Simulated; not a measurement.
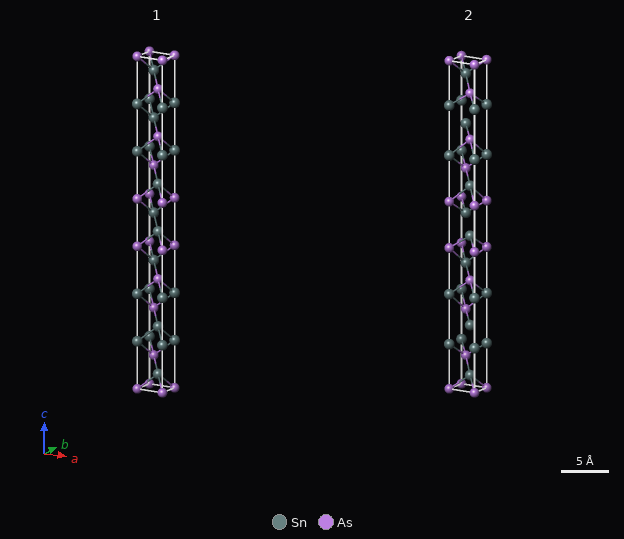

Two geometries of crystalline Sn4As3 (set up in R-3m) (coarse preliminary run), drawn at one scale. One is the start of a relaxation, the other its converged end. Style: ball-and-stick. Shown: the conventional cell (3 times the calculation's cell), slightly off an axis. Lengths and directions refer to the drawn axes.

All numbers below come from an electronic-structure code, DFT PBEsol, scalar-relativistic, plane waves, PAW. Set-up: plane-wave cutoff 420 eV; k-point mesh 6 × 6 × 6; occupations gaussian; smearing width 0.1 eV; no spin polarisation; cell and atoms relaxed; force threshold 0.05 eV/Å; at most 80 steps.

Which geometry has the lower energy?

Structure 2 is the relaxed one. Over 3 accepted moves (4 points after the start) the energy falls by 62.6 meV per atom. The largest force component goes from 1.5 to 0.0038 eV/Å. The pressure goes from −1.76 to 0.05 GPa. At 1 point the geometry stayed and the basis and grid were re-selected for the new cell (energy shift of less than 0.05 meV per atom at most each time). The largest moves relative to the cell, 0.24 Å, are those of Sn atoms. By element the largest moves are Sn 0.24 Å, As 0.03 Å. The volume changes by −0.8 %, with a = b 4.083 → 4.093 Å (+0.2 %), c 36.002 → 35.527 Å (−1.3 %). Near-neighbour distances that change, for instance: Sn–Sn 2.913 → 3.210 Å, As–Sn 2.915 → 2.758 Å, As–Sn 2.915 → 2.986 Å, As–Sn 2.915 → 2.847 Å. Among the angles between lasting bonds that change: Sn–As–Sn 88.9° → 95.8°, As–Sn–As 88.9° → 95.8°, Sn–As–Sn 180.0° → 173.4°. The space group stays R-3m (No. 166). The run took 17 s on 4 threads of Intel(R) Xeon(R) Platinum 8488C (Sapphire Rapids) (shared host), peak memory 0.8 GiB.
